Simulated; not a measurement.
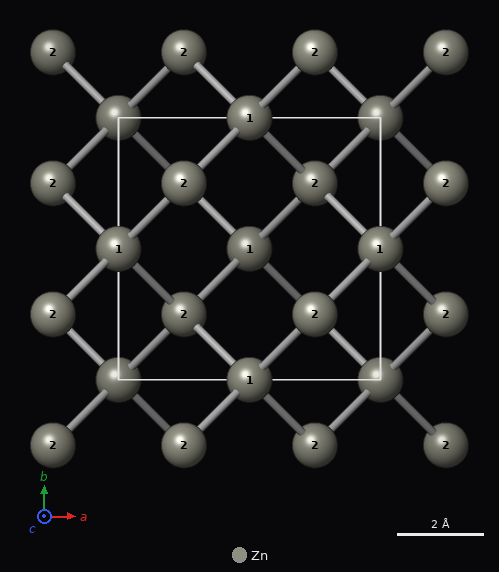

This is the input geometry for a relaxation of solid Zn (set up in Fd-3m) (coarse preliminary run). Style: ball-and-stick. Shown: the conventional cell (4 times the calculation's cell), along the c axis. Lengths and directions refer to the drawn axes.

Case: 2 of 2 Li taken out, relaxed.

Level of theory: DFT r2SCAN, scalar-relativistic, plane waves, PAW.

The input:
```yaml
crystal:
  lattice:
    - [0.0, 3.0482018482, 3.0482018482]
    - [3.0482018482, 0.0, 3.0482018482]
    - [3.0482018482, 3.0482018482, 0.0]
  atoms:
    - { symbol: Zn, position: [0.5, 0.5, 0.5] }
    - { symbol: Zn, position: [0.75, 0.75, 0.75] }
basis:
  ecutwfc: 500
kpoints:
  mp_grid: { grid: [6, 6, 6] }
hamiltonian:
  xc: r2scan
scf:
  occupations: { method: gaussian, width: 0.1 }
output:
  forces: true
  stress: true
  eigenvalues: true
relax:
  adjacent_minimum: "off"
  f_tol: 0.0325
  max_steps: 70
  cell: { stress_tol: 0.24 }
```

Launched with:
```bash
dft run input.yaml --threads 2 --pin off --max-ram 5120MiB --backend cpu --events-out ev --progress --plain --runs-dir out
```

Q: Where does the relaxation end?

A: After 3 accepted moves (4 points after the start) the energy has fallen by 61.7 meV per atom. All forces vanish by symmetry, so only the cell relaxes. The pressure goes from −3.47 to −0.21 GPa. The SCF was repeated once at an unchanged geometry on a basis and grid sized afresh for the cell, which shifted the energy by 0.3 meV per atom at most. The atoms keep their places relative to the cell (all moves are under 0.005 Å). The volume changes by −16.3 %, with a = b = c 6.096 → 5.746 Å (−5.7 %). Some distances before and after: Zn1–Zn2 2.640 → 2.488 Å. The space group stays Fd-3m (No. 227).

The end point in the same view:

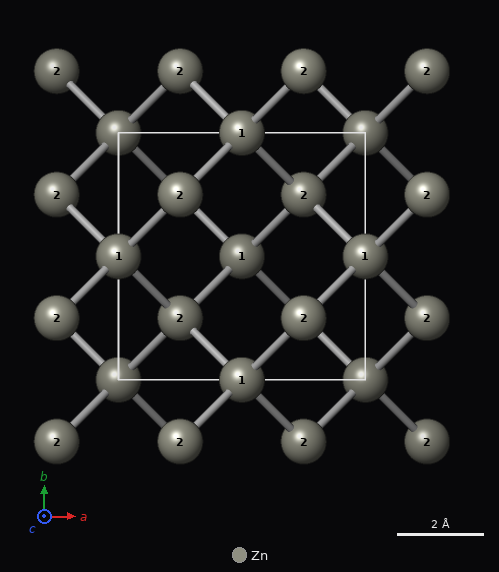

Timing: the r2SCAN cell relaxation behind this (2 atoms in its input) took 6.7 s of wall time on 2 threads of Arm Neoverse V2, with a peak memory of 0.45 GiB. The host was shared, so the time is rough. The program was a development build.
